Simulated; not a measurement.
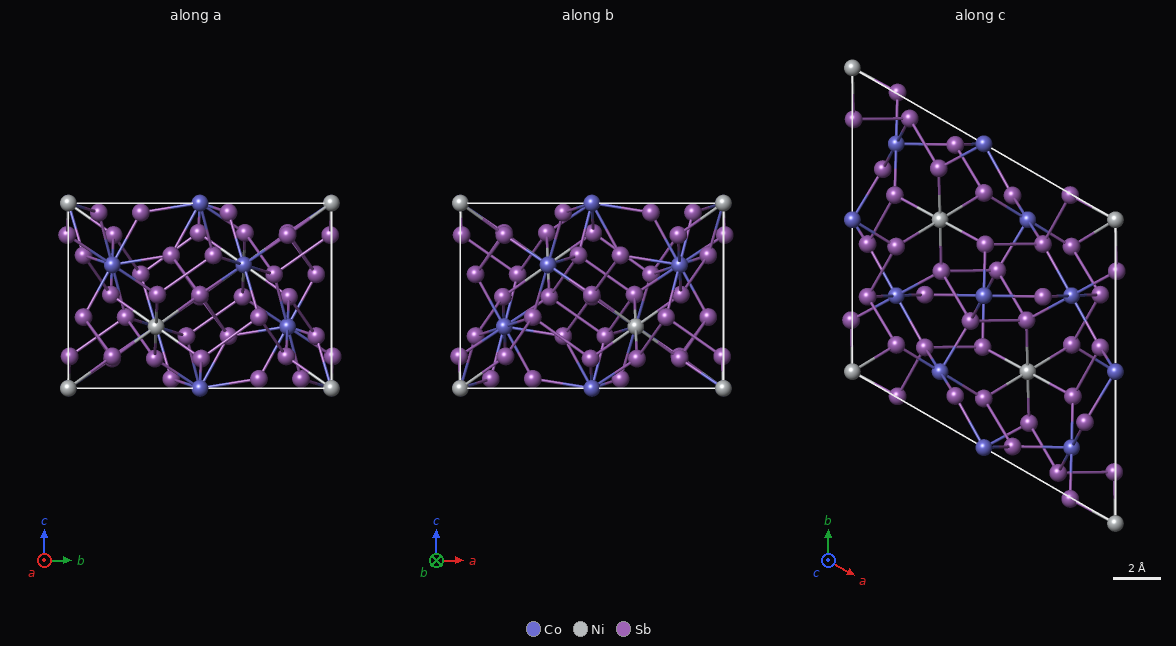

Ball-and-stick representation of a periodic structure, projected along the a axis, along the b axis and along the c axis. Atoms at the boundary of the conventional unit cell (the box) are drawn once for each face, edge or corner they touch.

Cell parameters: a = 12.997 Å, b = 12.997 Å, c = 7.928 Å, α = 90.00°, β = 90.00°, γ = 120.00°.

The composition is Co$_{3}$NiSb$_{12}$.

Q: To which lattice type does it belong?

A: Rhombohedral (trigonal R) lattice; the crystal system is trigonal.

Q: To which atoms is each Co bonded?

A: Each Co has six Sb in an octahedral arrangement at about 2.5 Å.

Q: What is the coordination of Ni?

A: Each Ni has six Sb in a distorted octahedral arrangement at about 2.6 Å.

Origin of the cell: a structure listed in the Materials Project. Earlier steps of the study may have refined or changed the cell and positions. It was set up as input for a calculation with the program.

The r2SCAN cell relaxation behind this (16 atoms in its input) was stopped at its time limit after 10 min of wall time on 4 threads of Arm Neoverse V1, with a peak memory of 5 GiB. The host was shared, so the time is rough. The program was a development build.
